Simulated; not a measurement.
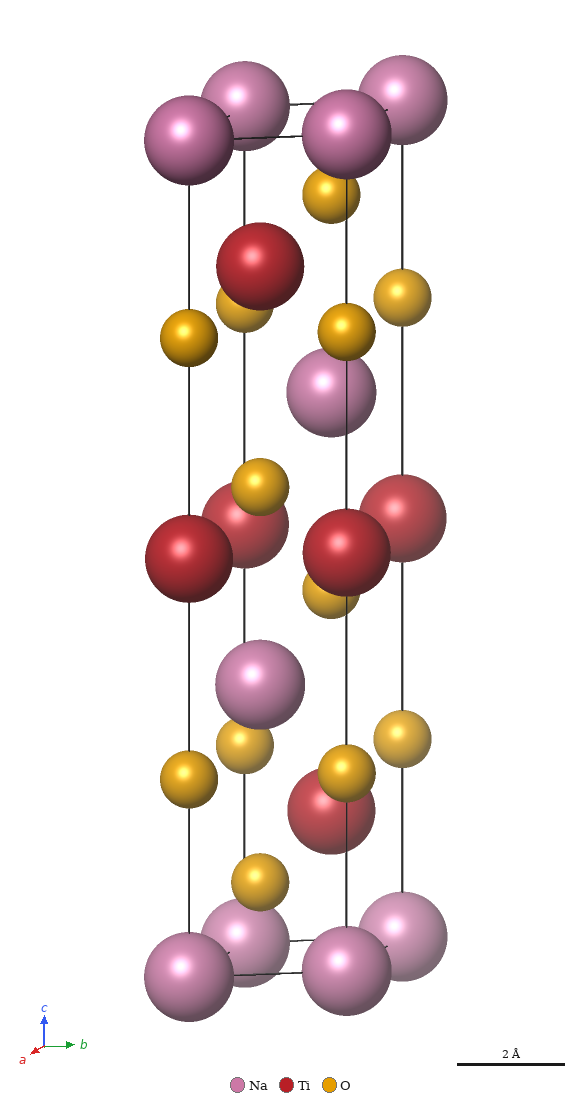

Crystal structure, spheres-only style, seen slightly off an axis. The lines enclose the conventional unit cell; boundary atoms appear with their images.

Q: What ratio of elements does the structure have?

A: NaTiO₂. The cell holds 3 Na, 3 Ti, 6 O, counting shared atoms by their share.

Q: What kind of lattice is this?

A: Rhombohedral (trigonal R) lattice; the crystal system is trigonal.

Q: Which space group does it belong to?

A: R-3m (No. 166), with Na on 3a, Ti on 3b and O on 6c.

Q: Give the prototype.

A: Α-NaFeO₂ type.

Provenance: a structure listed in the Materials Project. Earlier steps of the study may have refined or changed the cell and positions. It was run through an electronic-structure code as a DFT input.

At this level of theory the cell isn't at rest (stretched, at -10 GPa), so its distances can differ from those at equilibrium, the more so the softer the solid.

The run behind this (4 atoms in its input) took 2 s on 2 threads of AMD EPYC 9R14 (Zen 4), with a peak memory of 0.5 GiB. The host was shared, and the program was a development build.
